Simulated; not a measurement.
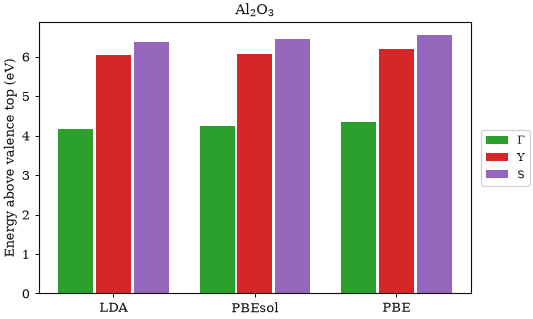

Lowest conduction level at each named k point, counted from the valence-band top at Γ, by several methods on one cell of Al₂O₃, space group Cmc2_1, 10 atoms in the primitive cell; a = 5.56 Å, b = 5.56 Å, c = 4.92 Å, α = 90.00°, β = 90.00°, γ = 59.29°. All runs are without spin-orbit coupling and carry no moments. In reduced coordinates of the cell that was run, Y is (−0.5, −0.5, 0) and S is (0, −0.5, 0). The cell is at 5 GPa in PBE.

| method | program | Γ (eV) | Y (eV) | S (eV) |
| --- | --- | --- | --- | --- |
| LDA | unnamed code | 4.18 | 6.04 | 6.38 |
| PBEsol | unnamed code | 4.24 | 6.07 | 6.44 |
| PBE | unnamed code | 4.35 | 6.19 | 6.55 |

**Estimate the r2SCAN values. It was run as: r2SCAN, built-in PAW, 6×6×6 k mesh, 500 eV cutoff, Fermi-Dirac smearing of 0.05 eV.**

A meta-GGA of this kind opens the gap over the LDA and GGA values shown, the highest of which is 4.35 eV (PBE) at Γ. r2SCAN gives 4.97 eV at Γ, 6.95 eV at Y and 7.26 eV at S, which is +0.62 eV from PBE at Γ.

**Does r2SCAN shift these levels rigidly from PBE?**

The shifts are +0.62 eV at Γ, +0.76 eV at Y and +0.71 eV at S, and at points that aren't plotted +0.67 eV (Z), +0.76 eV (R) and +0.77 eV (T): over the named points that both runs hold, a spread of 0.15 eV on a mean of 0.71 eV, so one shift describes them only roughly.

**How do the methods rank at Γ?**

From low to high: LDA 4.18, PBEsol 4.24, PBE 4.35, r2SCAN 4.97 eV.

Settings. LDA: built-in PAW, 6×6×6 k mesh, 420 eV cutoff, Fermi-Dirac smearing of 0.05 eV. PBEsol: built-in PAW, 6×6×6 k mesh, 420 eV cutoff, Fermi-Dirac smearing of 0.05 eV. PBE: built-in PAW, 10×10×10 k mesh, 420 eV cutoff, Fermi-Dirac smearing of 0.05 eV.

These are four of the 5 methods that were run on this cell. LDA, GGA and most meta-GGA functionals understate gaps. The usual form of Al2O3 is corundum. LDA, PBEsol and r2SCAN: the PAW data sets were made with another functional. In reduced coordinates of the cell that was run, Z is (0, 0, −0.5), R is (0, −0.5, −0.5) and T is (−0.5, −0.5, −0.5).

Wall times with 10 atoms in the input: PBE single point, 22 s; LDA band structure, 27 s; r2SCAN band structure, 28 s; PBEsol band structure, 36 s. They ran on 4 threads of Arm Neoverse V1 or Arm Neoverse V2. Launch command: `dft run input.yaml --threads 4 --pin off --max-ram 11264MiB --backend cpu --events-out ev --progress --plain --runs-dir out`. This isn't a like-for-like benchmark. The hosts were shared, so the times are rough. The program was a development build.
